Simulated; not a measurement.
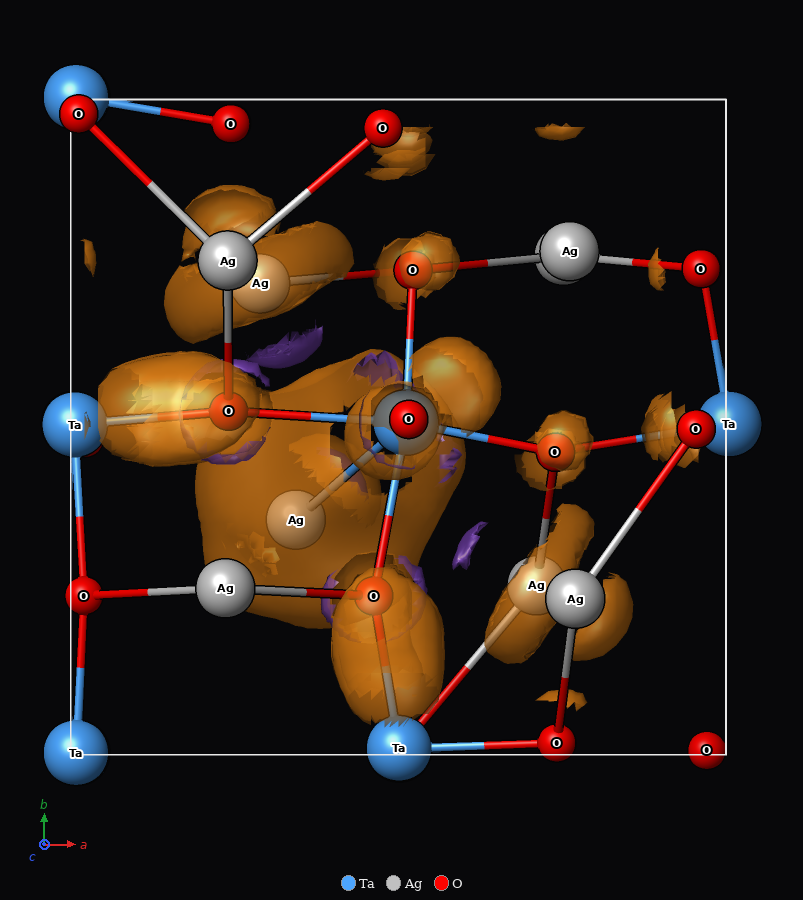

The picture shows: An oxygen vacancy in TaAgO3 (40-site supercell, charge +1 at the neutral defect's positions). Change of density from the neutral defect, for each electron removed, positive where density is lost: orange surfaces at +0.006 and purple ones at −0.006 1/Å³, in the supercell (defect at the centre) seen along the c axis (the regions close to the nuclei are left out). Cores are masked to 1.0 Å (Ta), 0.9 Å (Ag) and 0.6 Å (O).

Host space group Pm-3m; k mesh 2×2×2, Gaussian smearing of 0.05 eV; spin-polarised; the charge is compensated by a uniform background, with no correction for the cell's size. The whole host distorts in the relaxation (its database cell isn't a minimum at this level), so more than the defect changes. The host cell comes from a database of computed structures, not from a measurement. Periodic copies of the defect are only 8.0 Å apart, so its states may overlap. The defect started at one place with small seeded moments; other sites and spin states weren't tried.

These are results of an electronic-structure code, DFT PBE, scalar-relativistic, plane waves, PAW, not measurements.

In a PAW calculation such maps are meaningful between the atoms, not at the nuclei.

Where does the charge come from or go?

The map is the change of the whole density, so it holds the host's screening as well as the carrier: about 30 % of it stands above the even share that like atoms far from the site hold, and about 20 % lies on the three atoms within 2.1 Å of the site, out of 39. The largest shares are on one Ag atom 1.7 Å from the site (15 %), one Ag atom 2.4 Å from the site (under 10 %) and one Ag atom 2.6 Å from the site (under 10 %).
- Shares are sums over atomic cells sized by the Bader volumes.
- Neither charge state keeps a moment in this calculation; in the one with an odd electron count both spins share partly filled bands, which isn't shown to be the ground state.
- The charged cell has no gap at its Fermi level and the moment changes by less than the charge: the charge is exchanged largely with partly filled bands or levels, so in this small cell it isn't a clean charge state of the defect, whatever the isolated defect does.

Time and hardware: 4 timed runs behind this (inputs of 39 to 40 atoms) took 8.1 s to 12 min of wall time each, on 4 threads of Arm Neoverse V1. Launch command: `dft run input.yaml --threads 4 --pin off --max-ram 10240MiB --backend cpu --events-out ev --progress --plain --runs-dir out`. The machines were shared with other jobs. The program was a development build.
